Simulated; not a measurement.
Consider Te2Pt.

Input

```
crystal:
  lattice:
    - [4.0540838131, 0.0, 0.0]
    - [-2.0270419065, 3.5109395713, 0.0]
    - [0.0, 0.0, 5.1196309014]
  atoms:
    - { symbol: Te, position: [0.3333333333, 0.6666666667, 0.265448472] }
    - { symbol: Te, position: [0.6666666667, 0.3333333333, 0.734551528] }
    - { symbol: Pt, position: [0.0, 0.0, 0.0] }
basis:
  ecutwfc: 420
  ecutrho_ratio: 4
kpoints:
  mp_grid: { grid: [8, 8, 6] }
  band_path:
    path:
      - [[0.0, 0.0, 0.0], [0.5, 0.0, 0.0], [0.33333333, 0.33333333, 0.0], [0.0, 0.0, 0.0], [0.0, 0.0, 0.5], [0.5, 0.0, 0.5], [0.33333333, 0.33333333, 0.5], [0.0, 0.0, 0.5]]
      - [[0.5, 0.0, 0.5], [0.5, 0.0, 0.0]]
      - [[0.33333333, 0.33333333, 0.5], [0.33333333, 0.33333333, 0.0]]
    npoints: 10
hamiltonian:
  xc: pbe
scf:
  occupations: { method: gaussian, width: 0.05 }
output:
  forces: true
  stress: true
  eigenvalues: true
  populations: true
  eigenstates:
    nscf_kmesh: { grid: [12, 12, 8] }
    de_dk: true
    e_range: [-2.5, 2.5]
  write_density: true
  write_potential: true
  elf: true
  volumetric_format: npy
magnetization:
  noncollinear: true
  spin_orbit: true
```

Run with:

```sh
dft run input.yaml --threads 4 --pin off --max-ram 9216MiB --backend cpu --events-out ev --progress --plain --runs-dir out
```

Below, planes, directions and counts refer to the conventional cell (a = 4.05 Å, b = 4.05 Å, c = 5.12 Å, α = 90.00°, β = 90.00°, γ = 120.00°).

Space group P-3m1; started from the Te2Pt prototype; computed pressure about 4 GPa in this cell.

Method: DFT PBE, spin-orbit coupling, plane waves, PAW.

> Predict the valence pseudo-density and electron localisation function between the atoms.

Te–Pt (2.71 Å): the density is about 0.48 e/Å³ at the midpoint; the ELF is about 0.50 at the midpoint.

> Metal or insulator at this level of theory?

It has no gap at the Fermi level in this calculation; for some compounds with open d or f shells that is a failure of the functional, or of the magnetic order tried, and not a property.

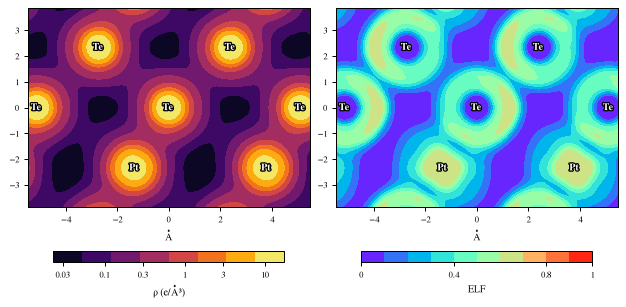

Computed valence pseudo-density and electron localisation function on the (110) plane of the conventional cell, in this order. 

In a PAW calculation such maps are meaningful between the atoms, not at the nuclei.

Time and hardware: the PBE single point with spin-orbit coupling behind this (3 atoms in its input) took 52 s on 4 threads of Intel Xeon Platinum 8259CL (Skylake/Cascade Lake), with a peak memory of 1.1 GiB. The host was shared with other jobs. The program was a development build.
